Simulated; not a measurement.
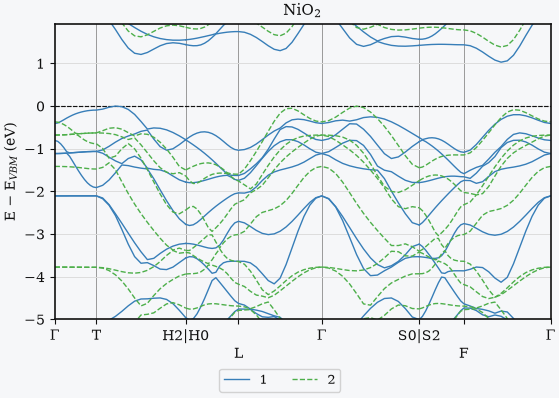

Band structures of NiO₂, space group R-3m, 3 atoms in the cell, by two methods on the same cell. Each is counted from its own valence-band top.

Q: Which curve is which? The methods: PBE+U+D3(BJ) (6.2 eV), PBE+D3(BJ).

A: 1 is PBE+D3(BJ); 2 is PBE+U+D3(BJ) (6.2 eV). PBE+D3(BJ) gives a gap of 1.03 eV along the path and PBE+U+D3(BJ) (6.2 eV) gives a gap of 1.38 eV along the path.

Settings. PBE+D3(BJ): DFT PBE+D3(BJ), scalar-relativistic, plane waves, PAW, no spin polarisation, 12×12×12 k mesh, 420 eV cutoff. PBE+U+D3(BJ) (6.2 eV): DFT PBE+U+D3(BJ), scalar-relativistic, plane waves, PAW, Ueff = 6.2 eV on Ni d, spin-polarised, 12×12×12 k mesh, 420 eV cutoff, Gaussian smearing of 0.02 eV.

Time and hardware: of two timed runs behind this, the shorter took 2.1 min of wall time and the longer 4.8 min, on one thread of Intel Xeon at 2.5 GHz (Skylake/Cascade Lake), where recorded. Some shared hosts; development build.
